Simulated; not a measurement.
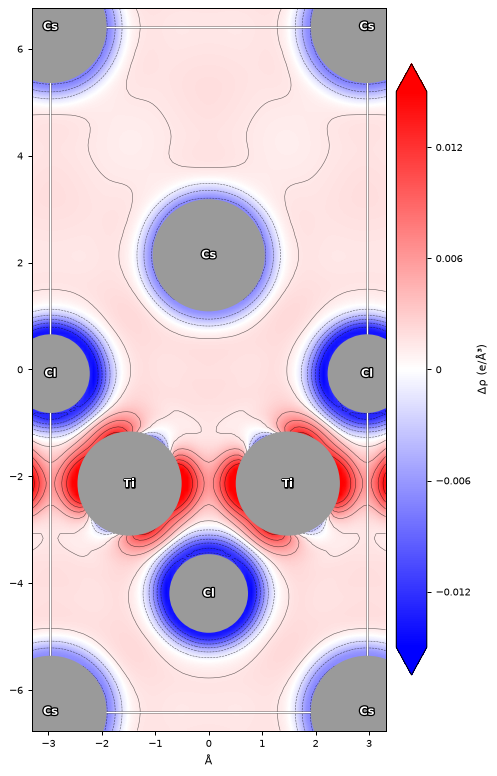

CsTiCl3: difference of two self-consistent densities at the same geometry, ρ(LDA) − ρ(PBE), on the (110) plane of the conventional cell. Grey discs cover the cores, where the PAW densities can't be compared. Cores are masked to 1.0 Å (Cs), 1.0 Å (Ti) and 0.7 Å (Cl).

Space group P6_3/mmc; spin-polarised. It comes out metallic at this level (no Hubbard term), which in such compounds can be an artefact. The cell comes from a database of computed structures, not from a measurement.

Both runs: unnamed code, scalar-relativistic, plane waves and PAW, same cutoff, k-points and PAW files (made with PBE).

Question: What differs between the two levels of theory?

Answer: Against PBE, and outside the masked cores, the largest gain lies at the edge of the masked core of Ti, and the largest loss lies at the edge of the masked core of Cl.
Bader charges are Cs +0.87, Ti +1.44 and Cl −0.77 e with PBE and Cs +0.86, Ti +1.39 and Cl −0.75 e with LDA.
At this volume the pressure is 0 GPa with PBE and −4 GPa with LDA.
The integrated |spin density| goes from 2.6 to 2.6 μB in the cell of the calculation.

Run times: 56 s (LDA) and 2.1 min (base cell), on 2 threads of Arm Neoverse V2, on a shared host.
